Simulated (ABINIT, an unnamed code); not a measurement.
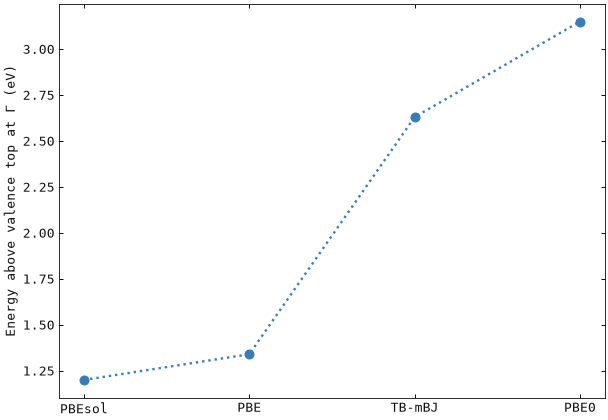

Lowest conduction level at Γ, counted from the valence-band top at Γ, by several methods on one cell of zincblende AgI, space group F-43m (No. 216), 2 atoms in the primitive cell; cubic a = 6.473 Å. All runs are without spin-orbit coupling and carry no moments.

```
method  program  Γ (eV)
PBEsol  unnamed    1.20
   PBE  unnamed    1.34
TB-mBJ   ABINIT    2.63
  PBE0  unnamed    3.15
```

**What does HSE06 give? It was run as: HSE06, unnamed-code PAW, 6×6×6 k mesh, 420 eV cutoff, Fermi-Dirac smearing of 0.05 eV (unnamed code).**

HSE06 screens off the long-range part of PBE0's exact exchange, so it lies between PBE and PBE0, here 0.66 eV under PBE0 at Γ. HSE06 gives 2.49 eV at Γ, which is +1.15 eV from PBE at Γ.

**How do the methods rank at Γ?**

From low to high: PBEsol 1.20, PBE 1.34, HSE06 2.49, TB-mBJ 2.63, PBE0 3.15 eV. Too close to rank are HSE06 against TB-mBJ (different programs, potentials, meshes and cutoffs).

Settings. PBEsol: unnamed-code PAW, 7×7×7 k mesh, 420 eV cutoff, Fermi-Dirac smearing of 0.05 eV (unnamed code). PBE: unnamed-code PAW, 7×7×7 k mesh, 420 eV cutoff, Fermi-Dirac smearing of 0.05 eV (unnamed code). TB-mBJ: JTH PAW LDA v2.0, 7×7×7 k mesh, 544 eV cutoff, Fermi-Dirac smearing of 0.05 eV (ABINIT 10.8.3 (patched build)). PBE0: unnamed-code PAW, 6×6×6 k mesh, 420 eV cutoff, Fermi-Dirac smearing of 0.05 eV (unnamed code).

These are five of the 19 methods that were run on this cell. Runs that lie over 0.07 eV from the median of the programs for their method weren't drawn. The runs come from different programs and meshes, which adds differences of its own. Spin-orbit coupling is left out, which matters for I. PBEsol, HSE06, TB-mBJ and PBE0: the PAW data sets were made with another functional. LDA, GGA and most meta-GGA functionals understate gaps. TB-mBJ: the constant c of TB-mBJ comes from the pseudo density here, which moves gaps by up to 0.3 eV between sets of potentials.

Wall-clock times with 2 atoms in the input: PBE single point in the unnamed code, 1.5 s on 2 threads; PBEsol single point in the unnamed code, 3.9 s on 2 threads; PBE0 band structure in the unnamed code, 66 s on one NVIDIA H100 GPU, with 2 threads; HSE06 band structure in the unnamed code, 80 s on one NVIDIA H100 GPU, with 2 threads. They ran on 2 threads of various AMD EPYC, Arm Neoverse and Intel Xeon processors, plus one NVIDIA H100 GPU for 2 of the runs. This isn't a like-for-like benchmark. The hosts were shared, so the times are rough. The unnamed code was a development build.
